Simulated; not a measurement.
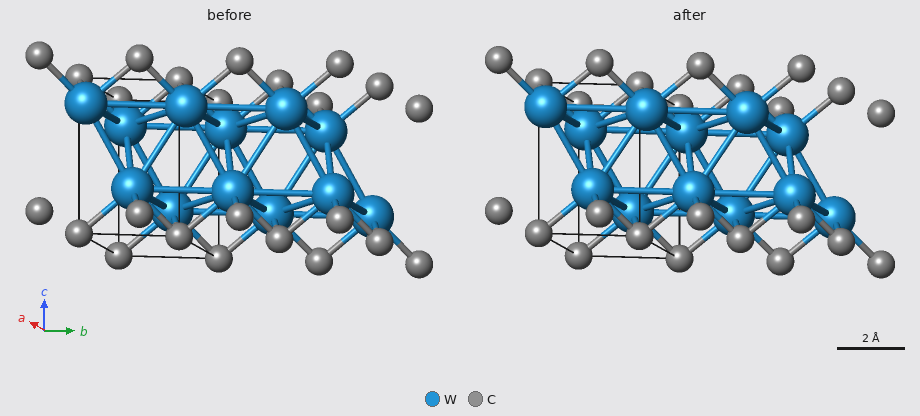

The structure of crystalline W2C (a generated structure, set up in P-3m1) before (left) and after (right) a relaxation, at one scale.

Style: ball-and-stick. Shown: the cell of the calculation, repeated 2 × 3 × 1 with one cell outlined, from a free direction.

Case: Ta → W on all its sites, cell and atoms relaxed.

Level of theory: DFT PBEsol, scalar-relativistic, plane waves, PAW. Set-up: plane-wave cutoff 420 eV; k-point mesh 18 × 18 × 10; occupations gaussian; smearing width 0.1 eV; no spin polarisation; cell and atoms relaxed; force threshold 0.01 eV/Å; at most 60 steps.

Question: Summarise the run.

Answer: The largest moves relative to the cell, 0.005 Å, are those of W atoms. C stays in place. The drawn cell changes as follows: a = b 3.014 → 3.034 Å (+0.7 %), c 4.792 → 4.645 Å (−3.1 %); the volume changes by −1.8 %. Some distances before and after: W–W 2.939 → 2.879 Å, W–W 2.984 → 2.939 Å, W–W 3.014 → 3.034 Å, C–W 2.121 → 2.112 Å. The space group stays P-3m1 (No. 164). Over 4 accepted moves (6 points after the start) the energy falls by 45.6 meV per cell of the calculation. The largest force component goes from 0.21 to 0.00044 eV/Å. The pressure goes from −6.18 to −0.05 GPa. The line search rejected the trial step at point 1 of the run, counted from 0. The SCF was repeated once at an unchanged geometry on a basis and grid sized afresh for the cell, which shifted the energy by 0.6 meV per cell of the calculation at most.

Timing: a run of the PBEsol cell relaxation behind this (3 atoms in its input) took 48 s on one thread of Intel Xeon 6975P-C (Granite Rapids), with a peak memory of 0.55 GiB. Command: `dft run input.yaml --threads 1 --pin off --max-ram 2560MiB --backend cpu --events-out ev --progress --plain --runs-dir out`. The host was shared, so the time is rough. The program was a development build.
